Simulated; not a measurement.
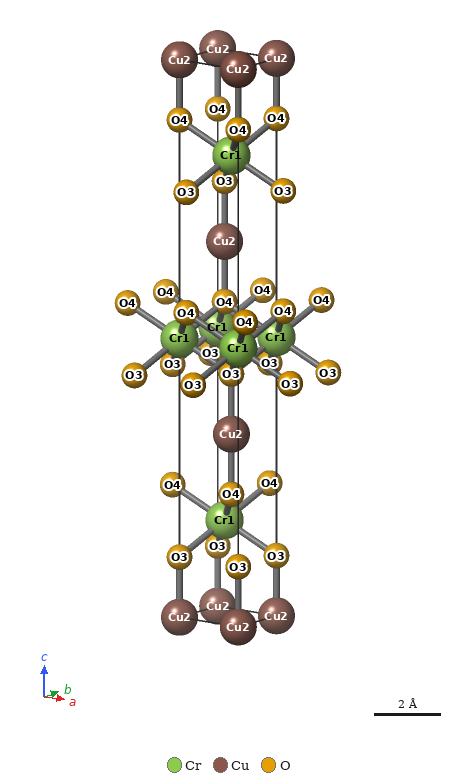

The structure (ball-and-stick view of the cell 3 times as large as that of the calculation, set on its symmetry axes, seen slightly off an axis; bonded neighbours outside the cell are drawn too; atoms are numbered from 1 in the order of the input). Near neighbours in the crystal (not all of them lie inside the picture): Cr has 6 O at 1.99 Å; Cu has 2 O at 1.85 Å; O has 3 Cr at 1.99 Å and 1 Cu at 1.85 Å.

**Single-point calculation of CrCuO₂ (part 1 of 2)**

System: CrCuO₂ (4 atoms in the cell).
Method: DFT PBE+U, spin-orbit coupling, plane waves, PAW, Ueff = 2 eV on Cr atom 1 d; Ueff = 2 eV on Cu atom 2 d.

The structure derives from an entry of the Crystallography Open Database. It belongs to a series of runs on one base structure; here: random orbitals: random, high filling. Figures and captions count atoms from 1; the log counts them from 0 in places.

**The program's output**
```
Warning: crystal.symmetry: narrowed to the stabiliser of the occupation matrices — unitary ops 4 → 2; lowered by the specified shells (site 0, l: d), (site 1, l: d); largest admitted image defect 4.4e-16, smallest excluded 2.8e-1 — at a splitting's scale: the group the occupation matrices' own texture admits
Warning: output.stress: scf.convergence.dr2_threshold = 1e-7 eV (the SCF's general default) is looser than the 4e-10 eV advised for a printed stress (1e-10 eV for each atom of the cell: 4). What an SCF threshold leaves in a stress goes as its square root, and in the free energy as the threshold itself, and one threshold admits the most on a small cell: of the crystals measured, under no hybrid functional and no lock of the moments, on runs that ended without the residual-converged pass, on stresses that held no estimate of that error, the worst erred by over 100 MPa in a component at 1e-7 eV an atom and by under 5 at 1e-10. Set scf.convergence.dr2_threshold to 4e-10 eV or tighter. The threshold is an SCF's pass mark: one that does not reach it within its budget of iterations ends unconverged, or closes short of it on a stop that the run arms, and scf.convergence.dr2_threshold's page says what that costs each kind of run
basis.fft_grid_basis auto: the FFT boxes are laid along the combinations [[1, -1, 0], [0, 1, 0], [0, -1, 1]] of the cell's own vectors, 2.973, 5.953 and 2.973 Å long. The dense box has 20×40×20 points. Along the cell's own vectors, as sized, it would have 40×40×40, 4.00 times as many. Of the 4 symmetry operations that the crystal satisfies within crystal.symmetry.tolerance (time reversal apart; of a slab, those that keep its plane) the dense box along the cell's own vectors carries 4, and the one as laid loses 2 of those. basis.fft_grid_basis: typed keeps the cell's own vectors: state it where this run's energies or levels are differenced outside the engine with another run's, or held beside a run that keeps those vectors. Those combinations have planes normal to reciprocal vector 3, as the cell's own vectors have. Each planar average written beside output.write_density, output.write_potential has a row for each plane of the box: 20. The volumetric files lie along those combinations, not along the cell's own vectors: a cube or XSF file states them, and fields.json those of NumPy files.
Cr: projections on atomic orbitals take those of the free atom [Ne] 3s2 3p6 3d5 4s1, of charge +0.00 (hamiltonian.pseudopotentials.projection_atoms); the dataset's partial waves leave at most 4.0e-10 of an orbital's norm unspanned inside its sphere
Cu: projections on atomic orbitals take those of the free atom [Ne] 3s2 3p6 3d10 4s1, of charge +0.00 (hamiltonian.pseudopotentials.projection_atoms); the dataset's partial waves leave at most 2.0e-9 of an orbital's norm unspanned inside its sphere
O: projections on atomic orbitals take those of the free atom [He] 2s2 2p4, of charge +0.00 (hamiltonian.pseudopotentials.projection_atoms); the dataset's partial waves leave at most 1.5e-11 of an orbital's norm unspanned inside its sphere
Engine: dft, aarch64-unknown-linux-gnu
Pseudopotentials: kind: paw_fr
Pseudopotential: Cr, paw_fr, valence charge 14, recommended cutoff 420 eV (normal), Cr.paw#standard-fr
Pseudopotential: Cu, paw_fr, valence charge 19, recommended cutoff 420 eV (normal), Cu.paw#standard-fr
Pseudopotential: O, paw_fr, valence charge 6, recommended cutoff 420 eV (normal), O.paw#standard-fr
Functional definition: PBE
  parameter kappa = 0.804
  parameter beta = 0.06672455060314922
  exchange = pbe_x(kappa = kappa, mu = beta*pi^2/3)
  correlation = pbe_c(beta = beta)
Crystal: 4 atoms, lattice volume = 43.643 Å³
Basis set: ecut = 420 eV, 817 PW (Γ), FFT grids on a1−a2, a2, −a2+a3, exchange–correlation on 40×80×40 points (8 copies of the dense FFT grid, shifted against one another)
Bands: 54, of which v1, the nominal top of the filled ones, is band 45 counted from 1 (44 counted from 0)
Symmetry: 2 space group operations
k-points: 172 of 343
Projection manifold: j_resolved (fully-relativistic pseudo-atomic orbitals)
Non-local potential: Cr, projectors of the file, l = 0: 3, l = 1: 4, l = 2: 6, l = 3: 2
Non-local potential: Cu, projectors of the file, l = 0: 3, l = 1: 4, l = 2: 6, l = 3: 2
Non-local potential: O, projectors of the file, l = 0: 2, l = 1: 4, l = 2: 2
PAW form: soft (Blöchl's): semilocal exchange-correlation on the pseudo side does not see the compensation charge
PAW one-centre angular grid: Cr, 590 points (default); XC on 64 Gauss nodes
PAW one-centre angular grid: Cu, 590 points (default); XC on 64 Gauss nodes
PAW one-centre angular grid: O, 110 points (default); XC on 64 Gauss nodes
Initial density: superposition of atomic densities (chi_scale 0.1, normalization cell, long waves kept (reshape's long-wave potential 0.32 eV rms))
Starting moments: Σ|m| = 5 μB on 2 of 4 sites
Initial wavefunctions: pseudopotential atomic-orbital guess
Functional: x = pbe(κ = 0.804, μ = 0.2195149727645171), c = pbe(β = 0.06672455060314922)
SCF iter   1: F=—  HF=-11134.116244 eV  |F-HF|=—  |Δ(HF+E_count)|=         —  Δρ=1.85e-1  dr2=2.19e0  dr2_m=3.42e0  ethr=3.10e-3  |M|=3.00e0 ∫|m|=3.43e0 μB  |m|>n=0.0e0 m-floor=0.0e0 τ_xc=0.0e0 mc-row=0.0e0  β_m=0.30  ⟨swp⟩=7.4  Hψ=43243  notcnv=0  defer=24
preconditioner: auto → Kerker (q_TF=auto, 2.742 Å⁻¹)  [metal: Δε(μ)=0.003 eV  Ē_g=9.765 eV  σ=0.050 eV  W_gap=0.03  n_scr=16 (ndim 8)  ℏωp=30.3 eV  f_vac=0.000  D(μ)=2.58/eV (n_scr^D=28)]
spin=Noncollinear: Kerker preconditioning applied to the charge; magnetization (m_x, m_y, m_z) channels mix plain (no charge-response kernel on spin).
SCF iter   2: F=—  HF=-11134.439192 eV  |F-HF|=—  |Δ(HF+E_count)|=   3.23e-1  Δρ=1.28e-1  dr2=5.52e-1  dr2_m=1.63e0  ethr=3.10e-3  |M|=3.00e0 ∫|m|=3.49e0 μB  |m|>n=0.0e0 m-floor=0.0e0 τ_xc=5.6e-4 mc-row=0.0e0  β_m=0.30  ⟨swp⟩=2.0  Hψ=14189  notcnv=0  defer=346
SCF iter   3: F=—  HF=-11134.696823 eV  |F-HF|=—  |Δ(HF+E_count)|=   2.58e-1  Δρ=9.19e-2  dr2=2.73e-1  dr2_m=8.45e-1  ethr=1.23e-3  |M|=3.00e0 ∫|m|=3.49e0 μB  |m|>n=0.0e0 m-floor=0.0e0 τ_xc=1.1e-3 mc-row=0.0e0  β_m=0.30  ⟨swp⟩=2.0  Hψ=11842  notcnv=0  defer=344
SCF iter   4: F=—  HF=-11134.830754 eV  |F-HF|=—  |Δ(HF+E_count)|=   1.34e-1  Δρ=6.56e-2  dr2=5.09e-2  dr2_m=4.30e-1  ethr=6.07e-4  |M|=3.00e0 ∫|m|=3.49e0 μB  |m|>n=0.0e0 m-floor=0.0e0 τ_xc=1.5e-3 mc-row=0.0e0  β_m=0.30  ⟨swp⟩=2.1  Hψ=13088  notcnv=0  defer=344
SCF iter   5: F=—  HF=-11134.896344 eV  |F-HF|=—  |Δ(HF+E_count)|=   6.56e-2  Δρ=4.80e-2  dr2=2.56e-2  dr2_m=2.31e-1  ethr=1.13e-4  |M|=3.00e0 ∫|m|=3.48e0 μB  |m|>n=0.0e0 m-floor=0.0e0 τ_xc=1.8e-3 mc-row=0.0e0  β_m=0.30  ⟨swp⟩=2.1  Hψ=12876  notcnv=0  defer=346
SCF iter   6: F=—  HF=-11134.932281 eV  |F-HF|=—  |Δ(HF+E_count)|=   3.59e-2  Δρ=3.54e-2  dr2=5.72e-3  dr2_m=1.25e-1  ethr=5.70e-5  |M|=3.00e0 ∫|m|=3.47e0 μB  |m|>n=0.0e0 m-floor=0.0e0 τ_xc=2.1e-3 mc-row=0.0e0  β_m=0.30  ⟨swp⟩=2.1  Hψ=17039  notcnv=0  defer=346
SCF iter   7: F=—  HF=-11134.953187 eV  |F-HF|=—  |Δ(HF+E_count)|=   2.09e-2  Δρ=2.61e-2  dr2=6.68e-3  dr2_m=6.82e-2  ethr=1.27e-5  |M|=3.00e0 ∫|m|=3.47e0 μB  |m|>n=0.0e0 m-floor=0.0e0 τ_xc=2.4e-3 mc-row=0.0e0  β_m=0.30  ⟨swp⟩=2.1  Hψ=15278  notcnv=0  defer=345
SCF iter   8: F=—  HF=-11134.965235 eV  |F-HF|=—  |Δ(HF+E_count)|=   1.20e-2  Δρ=1.92e-2  dr2=2.40e-3  dr2_m=3.68e-2  ethr=1.27e-5  |M|=3.00e0 ∫|m|=3.46e0 μB  |m|>n=0.0e0 m-floor=0.0e0 τ_xc=2.6e-3 mc-row=0.0e0  β_m=0.30  ⟨swp⟩=2.0  Hψ=15694  notcnv=0  defer=345
Mixer restart at iter 8: flushing history
spin-set hold released at iteration 8 (site moments contracting): the magnetisation degrees of freedom join the quasi-Newton model from the next iteration; the mixer history was flushed
SCF iter   9: F=—  HF=-11134.971003 eV  |F-HF|=—  |Δ(HF+E_count)|=   5.77e-3  Δρ=1.42e-2  dr2=1.05e-3  dr2_m=2.01e-2  ethr=5.33e-6  |M|=3.00e0 ∫|m|=3.46e0 μB  |m|>n=0.0e0 m-floor=0.0e0 τ_xc=2.8e-3 mc-row=0.0e0  β_m=0.65  ⟨swp⟩=2.7  Hψ=14286  notcnv=0  defer=345
SCF iter  10: F=—  HF=-11134.977979 eV  |F-HF|=—  |Δ(HF+E_count)|=   6.98e-3  Δρ=1.40e-3  dr2=6.05e-4  dr2_m=3.20e-5  ethr=2.32e-6  |M|=3.00e0 ∫|m|=3.46e0 μB  |m|>n=0.0e0 m-floor=0.0e0 τ_xc=3.5e-3 mc-row=0.0e0  β_m=0.55  ⟨swp⟩=2.2  Hψ=17887  notcnv=0  defer=345
SCF iter  11: F=—  HF=-11134.977809 eV  |F-HF|=—  |Δ(HF+E_count)|=   1.70e-4  Δρ=9.33e-4  dr2=1.85e-4  dr2_m=1.91e-5  ethr=1.34e-6  |M|=3.00e0 ∫|m|=3.46e0 μB  |m|>n=0.0e0 m-floor=0.0e0 τ_xc=3.6e-3 mc-row=0.0e0  β_m=0.66  ⟨swp⟩=2.0  Hψ=18267  notcnv=0  defer=340
SCF iter  12: F=—  HF=-11134.977832 eV  |F-HF|=—  |Δ(HF+E_count)|=   2.29e-5  Δρ=5.33e-4  dr2=7.05e-5  dr2_m=5.67e-6  ethr=4.12e-7  |M|=3.00e0 ∫|m|=3.46e0 μB  |m|>n=0.0e0 m-floor=0.0e0 τ_xc=3.7e-3 mc-row=0.0e0  β_m=0.83  ⟨swp⟩=2.0  Hψ=10819  notcnv=0  defer=340
SCF iter  13: F=—  HF=-11134.977828 eV  |F-HF|=—  |Δ(HF+E_count)|=   4.16e-6  Δρ=2.14e-4  dr2=1.66e-5  dr2_m=9.94e-7  ethr=1.57e-7  |M|=3.00e0 ∫|m|=3.46e0 μB  |m|>n=0.0e0 m-floor=0.0e0 τ_xc=3.7e-3 mc-row=0.0e0  β_m=0.66  ⟨swp⟩=2.0  Hψ=12883  notcnv=0  defer=340
SCF iter  14: F=—  HF=-11134.977824 eV  |F-HF|=—  |Δ(HF+E_count)|=   3.74e-6  Δρ=5.04e-5  dr2=1.56e-6  dr2_m=4.15e-8  ethr=3.69e-8  |M|=3.00e0 ∫|m|=3.46e0 μB  |m|>n=0.0e0 m-floor=0.0e0 τ_xc=3.7e-3 mc-row=0.0e0  β_m=0.83  ⟨swp⟩=2.0  Hψ=12961  notcnv=0  defer=340
SCF iter  15: F=—  HF=-11134.977825 eV  |F-HF|=—  |Δ(HF+E_count)|=   6.34e-7  Δρ=5.58e-5  dr2=1.64e-6  dr2_m=1.74e-8  ethr=3.46e-9  |M|=3.00e0 ∫|m|=3.46e0 μB  |m|>n=0.0e0 m-floor=0.0e0 τ_xc=3.7e-3 mc-row=0.0e0  β_m=0.91  ⟨swp⟩=2.0  Hψ=11362  notcnv=0  defer=340
SCF iter  16: F=—  HF=-11134.977824 eV  |F-HF|=—  |Δ(HF+E_count)|=   2.66e-7  Δρ=8.21e-6  dr2=8.15e-8  dr2_m=4.14e-9  ethr=3.46e-9  |M|=3.00e0 ∫|m|=3.46e0 μB  |m|>n=0.0e0 m-floor=0.0e0 τ_xc=3.8e-3 mc-row=0.0e0  β_m=0.91  ⟨swp⟩=2.0  Hψ=12034  notcnv=0  defer=340
Mixer restart at iter 16: flushing history
SCF iter  17: F=—  HF=-11134.981456 eV  |F-HF|=—  |Δ(HF+E_count)|=         —  Δρ=2.49e-5  dr2=4.92e-7  dr2_m=3.55e-8  ethr=1.81e-10  |M|=3.00e0 ∫|m|=3.46e0 μB  |m|>n=0.0e0 m-floor=0.0e0 τ_xc=3.8e-3 mc-row=0.0e0  β_m=0.91  ⟨swp⟩=2.0  Hψ=14774  notcnv=0  defer=340
SCF iter  18: F=—  HF=-11137.467326 eV  |F-HF|=—  |Δ(HF+E_count)|=    2.49e0  Δρ=1.66e-2  dr2=4.87e-2  dr2_m=2.77e-2  ethr=1.81e-10  |M|=3.00e0 ∫|m|=3.27e0 μB  |m|>n=0.0e0 m-floor=0.0e0 τ_xc=3.8e-3 mc-row=0.0e0  β_m=0.03  ⟨swp⟩=6.0  Hψ=39219  notcnv=0  defer=340
SCF iter  19: F=—  HF=-11137.470807 eV  |F-HF|=—  |Δ(HF+E_count)|=   3.48e-3  Δρ=1.63e-2  dr2=4.40e-2  dr2_m=2.65e-2  ethr=1.81e-10  |M|=3.00e0 ∫|m|=3.26e0 μB  |m|>n=0.0e0 m-floor=0.0e0 τ_xc=3.8e-3 mc-row=0.0e0  β_m=0.02  ⟨swp⟩=3.7  Hψ=26779  notcnv=0  defer=350
SCF iter  20: F=—  HF=-11137.473029 eV  |F-HF|=—  |Δ(HF+E_count)|=   2.22e-3  Δρ=1.59e-2  dr2=4.21e-2  dr2_m=2.53e-2  ethr=1.81e-10  |M|=3.00e0 ∫|m|=3.26e0 μB  |m|>n=0.0e0 m-floor=0.0e0 τ_xc=3.8e-3 mc-row=0.0e0  β_m=0.05  ⟨swp⟩=3.8  Hψ=24263  notcnv=0  defer=350
SCF iter  21: F=—  HF=-11137.474307 eV  |F-HF|=—  |Δ(HF+E_count)|=   1.28e-3  Δρ=1.47e-2  dr2=1.76e-2  dr2_m=2.15e-2  ethr=1.81e-10  |M|=3.00e0 ∫|m|=3.26e0 μB  |m|>n=0.0e0 m-floor=0.0e0 τ_xc=3.8e-3 mc-row=0.0e0  β_m=0.06  ⟨swp⟩=5.0  Hψ=34654  notcnv=0  defer=350
SCF iter  22: F=—  HF=-11137.489537 eV  |F-HF|=—  |Δ(HF+E_count)|=   1.52e-2  Δρ=1.29e-2  dr2=8.49e-3  dr2_m=1.67e-2  ethr=1.81e-10  |M|=3.00e0 ∫|m|=3.26e0 μB  |m|>n=0.0e0 m-floor=0.0e0 τ_xc=3.8e-3 mc-row=0.0e0  β_m=0.16  ⟨swp⟩=5.4  Hψ=37038  notcnv=0  defer=352
SCF iter  23: F=—  HF=-11137.520276 eV  |F-HF|=—  |Δ(HF+E_count)|=   3.07e-2  Δρ=1.10e-2  dr2=6.04e-3  dr2_m=1.21e-2  ethr=1.81e-10  |M|=3.00e0 ∫|m|=3.24e0 μB  |m|>n=0.0e0 m-floor=0.0e0 τ_xc=3.9e-3 mc-row=0.0e0  β_m=0.28  ⟨swp⟩=5.3  Hψ=35174  notcnv=0  defer=390
SCF iter  24: F=—  HF=-11137.556592 eV  |F-HF|=—  |Δ(HF+E_count)|=   3.63e-2  Δρ=5.36e-3  dr2=1.18e-3  dr2_m=2.88e-3  ethr=1.81e-10  |M|=3.00e0 ∫|m|=3.17e0 μB  |m|>n=0.0e0 m-floor=0.0e0 τ_xc=4.2e-3 mc-row=0.0e0  β_m=0.43  ⟨swp⟩=4.9  Hψ=37855  notcnv=0  defer=408
SCF iter  25: F=—  HF=-11137.564857 eV  |F-HF|=—  |Δ(HF+E_count)|=   8.26e-3  Δρ=5.96e-4  dr2=2.84e-5  dr2_m=3.57e-5  ethr=1.81e-10  |M|=3.00e0 ∫|m|=3.12e0 μB  |m|>n=0.0e0 m-floor=0.0e0 τ_xc=4.6e-3 mc-row=0.0e0  β_m=0.72  ⟨swp⟩=5.2  Hψ=36135  notcnv=0  defer=412
SCF iter  26: F=—  HF=-11137.564888 eV  |F-HF|=—  |Δ(HF+E_count)|=   3.11e-5  Δρ=2.55e-4  dr2=1.20e-5  dr2_m=6.55e-6  ethr=1.81e-10  |M|=3.00e0 ∫|m|=3.12e0 μB  |m|>n=0.0e0 m-floor=0.0e0 τ_xc=4.6e-3 mc-row=0.0e0  β_m=0.86  ⟨swp⟩=3.0  Hψ=21784  notcnv=0  defer=412
SCF iter  27: F=—  HF=-11137.564896 eV  |F-HF|=—  |Δ(HF+E_count)|=   8.07e-6  Δρ=5.36e-5  dr2=2.26e-6  dr2_m=1.84e-7  ethr=1.81e-10  |M|=3.00e0 ∫|m|=3.12e0 μB  |m|>n=0.0e0 m-floor=0.0e0 τ_xc=4.6e-3 mc-row=0.0e0  β_m=0.93  ⟨swp⟩=3.0  Hψ=21567  notcnv=0  defer=412
SCF iter  28: F=—  HF=-11137.564896 eV  |F-HF|=—  |Δ(HF+E_count)|=   3.63e-7  Δρ=1.96e-5  dr2=5.40e-7  dr2_m=7.63e-9  ethr=1.81e-10  |M|=3.00e0 ∫|m|=3.12e0 μB  |m|>n=0.0e0 m-floor=0.0e0 τ_xc=4.6e-3 mc-row=0.0e0  β_m=0.95  ⟨swp⟩=3.0  Hψ=17899  notcnv=0  defer=412
iter 29 met the thresholds in force, and the SCF goes on: an eigenvalue changes by 0.66 meV, over its tolerance of 0.50 meV (output.eigenvalues, Limitations)
SCF iter  29: F=-11137.564896 eV  HF=-11137.564896 eV  |F-HF|=3.96e-8  |Δ(HF+E_count)|=   7.80e-8  Δρ=1.01e-5  dr2=6.81e-8  dr2_m=9.46e-9  ethr=1.81e-10  |M|=3.00e0 ∫|m|=3.12e0 μB  |m|>n=0.0e0 m-floor=0.0e0 τ_xc=4.6e-3 mc-row=0.0e0  β_m=0.97  ⟨swp⟩=10.9  Hψ=60351  notcnv=0
iter 30 met the thresholds in force, and the SCF goes on: an eigenvalue changes by 0.76 meV, over its tolerance of 0.50 meV (output.eigenvalues, Limitations)
SCF iter  30: F=-11137.564896 eV  HF=-11137.564896 eV  |F-HF|=4.97e-8  |Δ(HF+E_count)|=   6.38e-9  Δρ=1.09e-5  dr2=4.20e-8  dr2_m=1.03e-9  ethr=1.51e-10  |M|=3.00e0 ∫|m|=3.12e0 μB  |m|>n=0.0e0 m-floor=0.0e0 τ_xc=4.6e-3 mc-row=0.0e0  β_m=1.00  ⟨swp⟩=6.0  Hψ=55815  notcnv=0
Mixer restart at iter 30: flushing history
SCF iter  31: F=-11137.564896 eV  HF=-11137.564896 eV  |F-HF|=4.75e-7  |Δ(HF+E_count)|=   9.72e-8  Δρ=3.76e-5  dr2=3.93e-7  dr2_m=2.66e-9  ethr=9.32e-11  |M|=3.00e0 ∫|m|=3.12e0 μB  |m|>n=0.0e0 m-floor=0.0e0 τ_xc=4.6e-3 mc-row=0.0e0  β_m=1.00  ⟨swp⟩=2.2  Hψ=16672  notcnv=0  κ⁻¹=1.0e0(r=1)
SCF iter  32: F=-11137.564896 eV  HF=-11137.564896 eV  |F-HF|=3.05e-8  |Δ(HF+E_count)|=   1.03e-7  Δρ=8.08e-6  dr2=3.08e-8  dr2_m=3.12e-10  ethr=9.32e-11  |M|=3.00e0 ∫|m|=3.12e0 μB  |m|>n=0.0e0 m-floor=0.0e0 τ_xc=4.6e-3 mc-row=0.0e0  ⟨swp⟩=5.0  Hψ=53795  notcnv=0
WARN: hamiltonian.hubbard: on 2 of 2 specified blocks the occupation matrix of this SCF's result fails the test of the specified filling. At site 0 (sites count from 0 in the list of atoms of the cell that this SCF solves) the least filled combination of the orbitals specified full has occupation 0.340, and the fullest combination of the orbitals specified empty has occupation 0.968; the filling counts as kept where the first is at least 0.75 and exceeds the second by more than 0.25. The same holds at site 1. The state of this SCF's result may not hold the specified filling, though these bounds can also misjudge a state that does. This warning does not say which state is lower in energy, or whether the specified filling is a self-consistent state at all; see hamiltonian.hubbard.sites[].starting_ns, Limitations, and scf.initial_density.shell_occupations in the input reference
SCF 1 converged in 32 iterations: F = -11137.564896 eV  dr2 = 3.08e-8
  greatest PAW one-centre occupation: 1.000 electrons in one spin orbital (limit 2), on the Cu atom at site 1 (counted from 0), in its partial waves of l = 0
SCF converged after 32 iterations
an eigenvalue changed by more than its tolerance at an iteration that met the thresholds in force, so the SCF went on 2 times, its first undamped step at iteration 30: the last check found none over its tolerance
Magnetization: |M| = 2.9988 μB,  M = (+2.9988, +0.0004, -0.0002) μB
Absolute magnetization: 3.1212 μB (∫|m|, with the PAW one-centre terms)
```

The run behind this (4 atoms in its input) took 3 min of wall time on 4 threads of Arm Neoverse V1, with a peak memory of 1.5 GiB. Command: `dft run input.yaml --threads 4 --pin off --max-ram 6144MiB --backend cpu --events-out ev --progress --plain --runs-dir out`. The host was shared, so the time is rough. The program was a development build.
